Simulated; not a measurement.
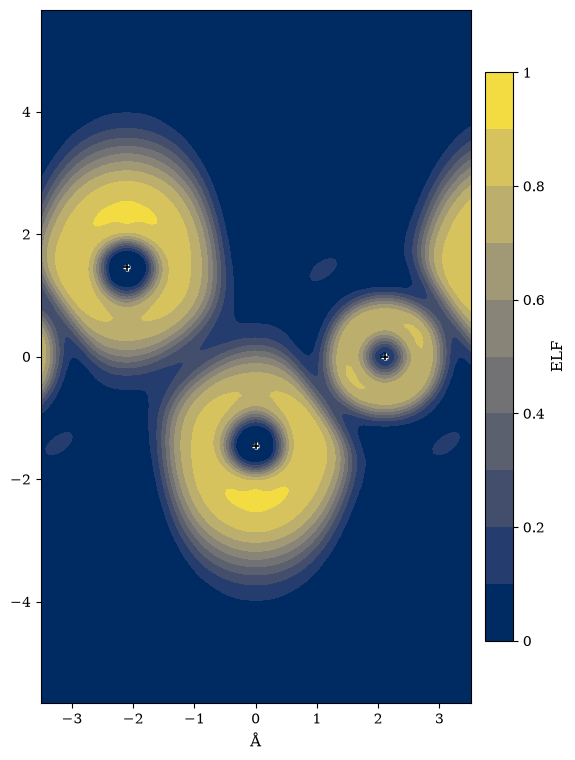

The electron localisation function on a plane through atoms (crosses mark nuclei in the plane).

Computed with DFT PBE+D3(BJ), scalar-relativistic, plane waves, PAW.

Candidates:
A. SiO (slab), a = 4.43 Å, b = 2.67 Å, c = 21.71 Å, α = 90.00°, β = 90.00°, γ = 90.00°. A point of a scan over the structure, not its minimum; PAW files of the earlier set (soft_1).
B. ZrS2 (slab), a = 3.65 Å, b = 3.65 Å, c = 31.84 Å, α = 90.00°, β = 90.00°, γ = 120.00°. PAW files of the earlier set (soft_1).
C. GaAs (slab), a = 8.05 Å, b = 8.05 Å, c = 16.09 Å, α = 90.00°, β = 90.00°, γ = 120.00°. PAW files of the earlier set (soft_1).

Which candidate gave the map?

Answer. Candidate B: ZrS2 on the (110) plane of the calculation cell, a cut from vacuum to vacuum, which holds S and Zr. Zr–S (2.56 Å): the ELF peaks at about 0.85 in the valence shell of S, 0.8 Å from its nucleus, and is about 0.40 at the midpoint.

Wall-clock times: PBE+D3(BJ) cell relaxation (3 atoms), 15 s on one thread of Intel Xeon 6975P-C (Granite Rapids); PBE+D3(BJ) single point (2 runs, 8 atoms), 18 to 24 s each on 1 to 2 threads of Arm Neoverse V2. This isn't a like-for-like benchmark. The hosts were shared with other jobs. The program was a development build.
